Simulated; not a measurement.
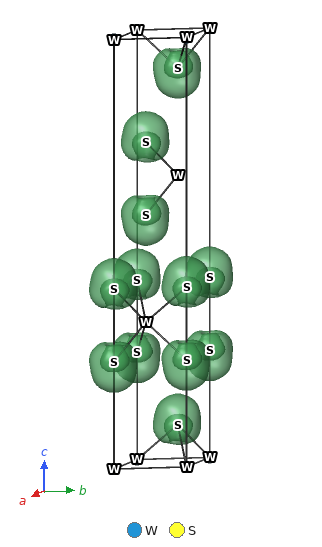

The picture shows: WS₂. Isosurface of the ELF at 0.75 (green), seen slightly off an axis. Core shells and regions of very low density are left out. Sticks mark near contacts.

Space group R3m; not relaxed (largest force 0.6 eV/Å); computed pressure about 5 GPa in this cell; the program warned that a starting moment wasn't kept.

These are results of Kohn-Sham DFT of a periodic cell, PBE, built-in PAW, not measurements.

What do the ELF domains correspond to?

Answer. The surface consists of six regions wrapped around S (the valence shell of each), counted in one cell of 9 atoms. Regions shared between cells count once. Along the contacts the grid gives the following. W–S (2.39 Å): the ELF peaks at about 0.85 in the valence shell of S, 0.8 Å from its nucleus, and is about 0.50 at the midpoint.

Does the calculation give a band gap?

Answer. It is gapped, with a Kohn–Sham gap of 1.1 eV on the k-point mesh (the band edges may lie off the mesh, which would make the gap smaller).

Cost: the PBE band structure behind this (3 atoms in its input) took 67 s of wall time on 2 threads of Arm Neoverse V1. The host was shared, so the time is rough. The program was a development build.
